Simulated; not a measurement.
```cif
data_structure
_symmetry_space_group_name_H-M 'P 1'
_symmetry_Int_Tables_number 1
_cell_length_a 3.3790
_cell_length_b 3.3790
_cell_length_c 14.3339
_cell_angle_alpha 90.000
_cell_angle_beta 90.000
_cell_angle_gamma 120.000
_cell_volume 141.74
loop_
_atom_site_label
_atom_site_type_symbol
_atom_site_fract_x
_atom_site_fract_y
_atom_site_fract_z
_atom_site_occupancy
W1 W 0.33333 0.66667 0.25000 1
W2 W 0.66667 0.33333 0.75000 1
S1 S 0.33333 0.66667 0.64466 1
S2 S 0.66667 0.33333 0.14466 1
S3 S 0.33333 0.66667 0.85534 1
S4 S 0.66667 0.33333 0.35534 1
```

Space group P6₃/mmc; a structure from a database of computed crystals, not necessarily the ambient phase; changed on purpose from its base cell (biaxial strain in the a-b plane, c and atoms relaxed: +6.0 %); computed pressure about −8 GPa in this cell.

The calculation used DFT PBE, scalar-relativistic, plane waves, PAW.

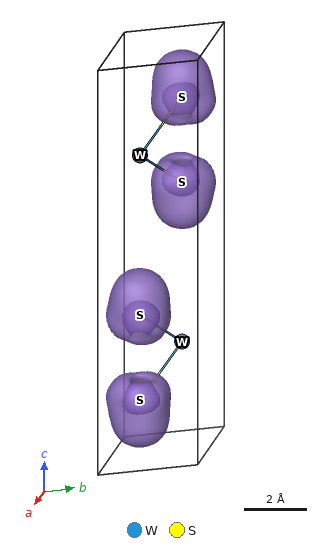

WS2. Isosurface of the ELF at 0.75 (purple), seen at an oblique angle. Core shells and regions of very low density are left out. Sticks mark near contacts.

Question: Identify the bonds, lone pairs and shells in this picture.

Answer: At this value the surface marks out four regions wrapped around S (the valence shell of each), counted in one cell of 6 atoms. Regions shared between cells count once.

Values along some short contacts:
W–S (2.47 Å): the ELF peaks at about 0.85 in the valence shell of S, 0.8 Å from its nucleus, and is about 0.50 at the midpoint.

The PBE cell relaxation behind this (6 atoms in its input) took 68 s of wall time on one thread of AMD EPYC (Zen 3), with a peak memory of 0.49 GiB. Command: `dft run input.yaml --threads 1 --pin off --max-ram 2560MiB --backend cpu --events-out ev --progress --plain --runs-dir out`. The host was shared with other jobs. The program was a development build.
